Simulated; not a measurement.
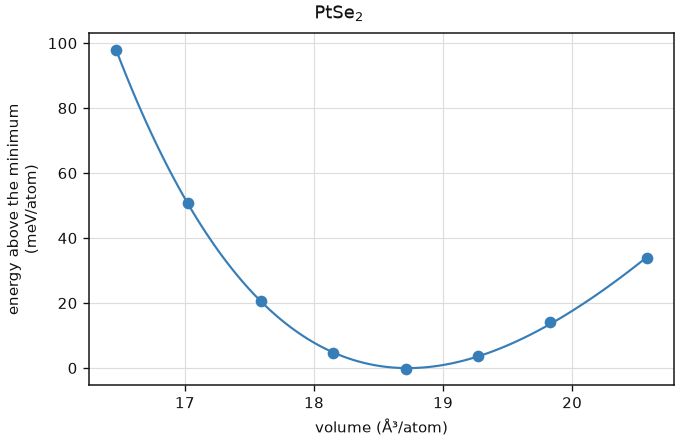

The figure shows the energy above the minimum against volume for PtSe₂, space group P-3m1 (No. 164).

Starting cell:
```
CELL_PARAMETERS angstrom
3.73850 0.00000 0.00000
-1.86925 3.23764 0.00000
0.00000 0.00000 4.63730
ATOMIC_POSITIONS crystal
Pt 0.00000 0.00000 0.00000
Se 0.33333 0.66667 0.27179
Se 0.66667 0.33333 0.72821
```

Method: third-order Birch-Murnaghan fit to density functional energies at scaled volumes of the given relaxed cell, shape and atoms relaxed at each volume; energies count from the fitted minimum; plane waves with PAW datasets, Γ-centred k mesh. Level: PBEsol with D3(BJ), no spin polarisation.

- wave cutoff: 420 eV
- k mesh: 12×12×8
- occupations: Gaussian
- smearing width: 0.1 eV

From this curve and the settings, what does the calculation give for the pressure at the same points?

The pressure falls from 16.36 GPa at volume 16.465 Å³/atom to −4.76 GPa at 20.581 Å³/atom, and changes sign near 18.71 Å³/atom.

```tsv
volume (Å³/atom)	pressure (GPa)
16.465	16.36
17.026	10.87
17.587	6.46
18.149	2.82
18.710	0.00
19.271	-2.21
19.832	-3.74
20.581	-4.76
```

Wall time of the runs with 3 atoms in the input, where recorded: PBEsol+D3(BJ) fixed-volume relaxation (7 runs), 19 to 30 s each; PBEsol+D3(BJ) cell relaxation, 58 s. They ran on one thread of Intel Xeon 6975P-C (Granite Rapids). This isn't a like-for-like benchmark. The hosts were shared, and the program was a development build.
